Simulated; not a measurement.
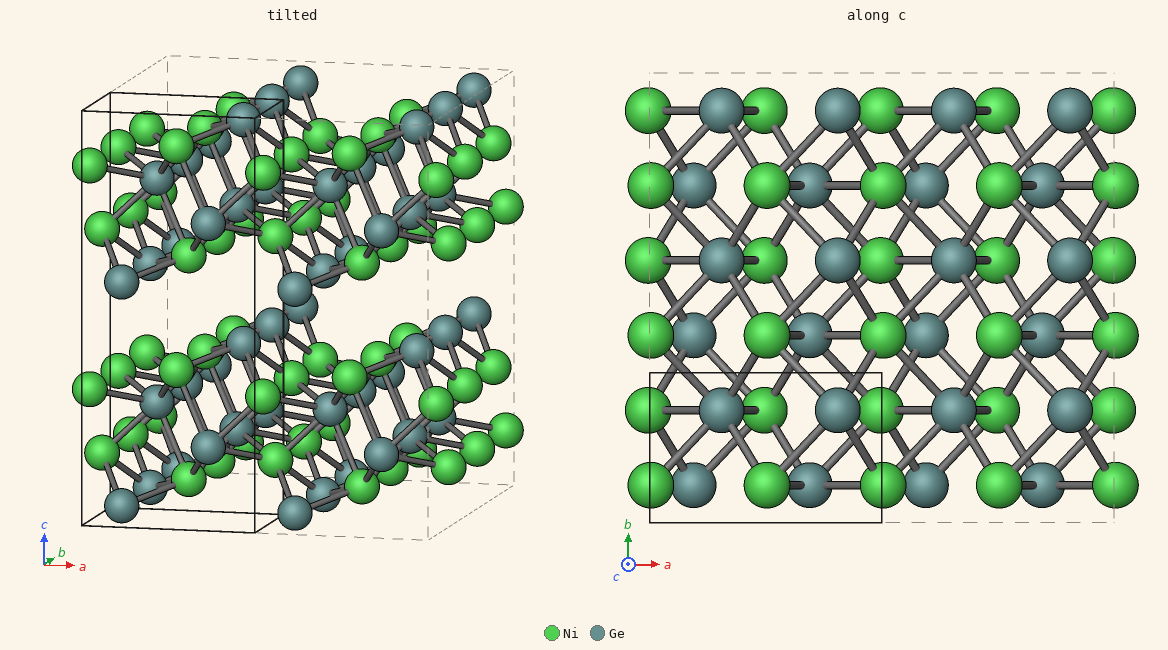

A ball-and-stick rendering, viewed slightly off an axis and along the c axis. A 2×3×1 array of cells is drawn; the conventional unit cell has the solid edges. Cell: a = 5.397 Å, b = 3.481 Å, c = 12.692 Å, α = 90.00°, β = 90.00°, γ = 90.00°.

State composition, symmetry and coordination.

- It has the composition NiGe.
- The lattice is primitive monoclinic and the space group P2_1/m (No. 11).
- The cell comprises 8 formula units: 8 Ni, 8 Ge.
- By contacts within bonding range, the coordination numbers are Ni 5 to 6 (mean 5.5) and Ge 4 to 6 (mean 5.5).
- The contacts within bonding distance build NiGe layers parallel to (001).

The model was built from a structure as deposited in the Crystallography Open Database. The crystal was then opened or pressed together across a cut. It was run through an electronic-structure code as a DFT input.

At this level of theory the cell isn't at rest (forces up to 0.7 eV/Å), so its distances can differ from those at equilibrium, the more so the softer the solid.

Time and hardware: a run of the PBE single point behind this (16 atoms in its input) needed 1.9 min of wall time on 2 threads of Arm Neoverse V1, with a peak memory of 2.3 GiB. The host was shared with other jobs. The program was a development build.
